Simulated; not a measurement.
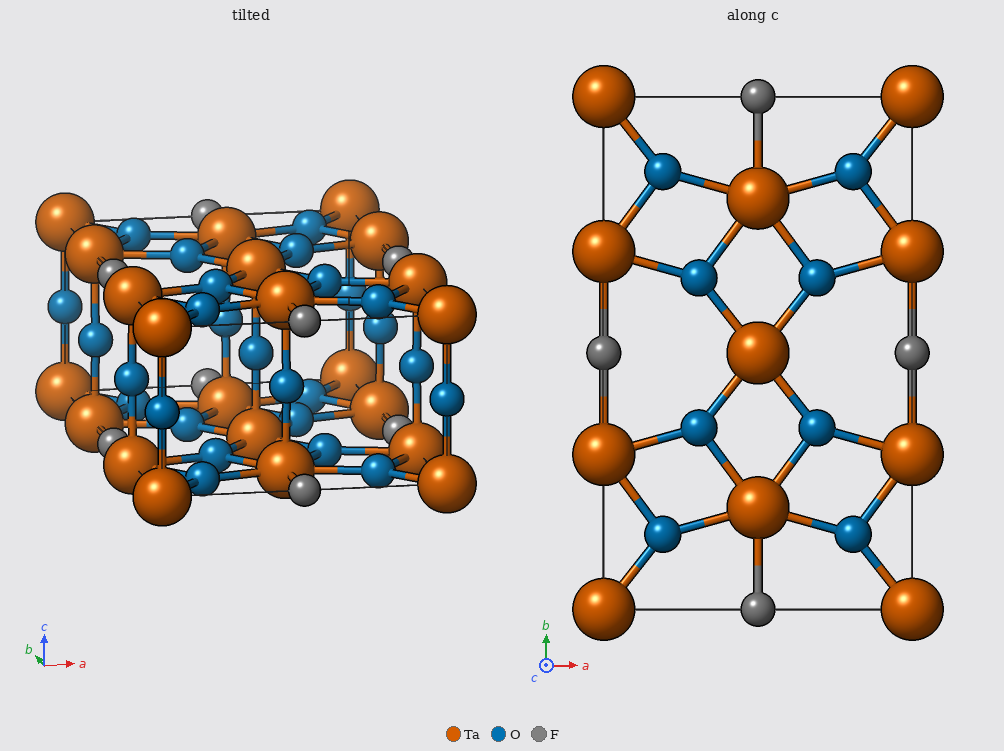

A ball-and-stick rendering, viewed slightly off an axis and along the c axis. The parallelepiped is the conventional unit cell.

Ta3O7F, space group Cmmm (No. 65), a = 6.442 Å, b = 10.710 Å, c = 3.843 Å, α = 90.00°, β = 90.00°, γ = 90.00°. Its origin is a structure listed in the Materials Project. Earlier steps of the study may have refined or changed the cell and positions. The program was used for an electronic-structure calculation on it.

This one geometry was computed with an electronic-structure code (DFT, plane waves, PAW) at six levels of theory: PBE0, PBE with spin-orbit coupling, HSE06, r2SCAN, LDA and Hartree-Fock. It was relaxed beforehand with r2SCAN.

> Which level gives the highest pressure at this volume, and what does that say about its equilibrium volume?

Highest: PBE with spin-orbit coupling (5.7 GPa), which points to the largest equilibrium volume. Lowest, with the smallest volume: LDA (-6.0 GPa). Levels within 0.5 GPa of each other can't be told apart.

> How does the band gap change with the level of theory?

LDA: a gap of 2.21 eV, indirect; PBE with spin-orbit coupling: a gap of 2.36 eV, indirect; r2SCAN: a gap of 2.79 eV, indirect; HSE06: a gap of 3.77 eV, indirect; PBE0: a gap of 4.52 eV, indirect; Hartree-Fock: a gap of 12.27 eV, indirect.

> Collect the results in a table.

| level | cutoff (eV) | k-mesh of the run's cell | gap (eV) | pressure (GPa) |
| --- | --- | --- | --- | --- |
| PBE0 | 420 | 4×4×4 | 4.52 | -1.1 |
| PBE with spin-orbit coupling | 420 | 6×6×6 | 2.36 | 5.7 |
| HSE06 | 420 | 4×4×4 | 3.77 | -1.2 |
| r2SCAN | 500 | 6×6×6 | 2.79 | 0.0 |
| LDA | 420 | 6×6×6 | 2.21 | -6.0 |
| Hartree-Fock | 420 | 4×4×4 | 12.27 | -1.2 |

Gaps are taken on the k-mesh, the band path or extra points of each run.

Timing: 6 timed runs behind this (inputs of 11 atoms) needed 4.9 s to 2 min of wall time each (median 66 s), on 4 threads of Intel Xeon Platinum 8488C (Sapphire Rapids). Among them: LDA single point, 4.9 s; r2SCAN single point, 9.5 s; HSE06 single point, 95 s; PBE0 single point, 1.7 min. Launch command: `dft run input.yaml --threads 4 --pin off --max-ram 7372MiB --backend cpu --events-out ev --progress --plain --runs-dir out`. The times give a sense of scale, and aren't a controlled comparison. The hosts were shared, and the program was a development build.
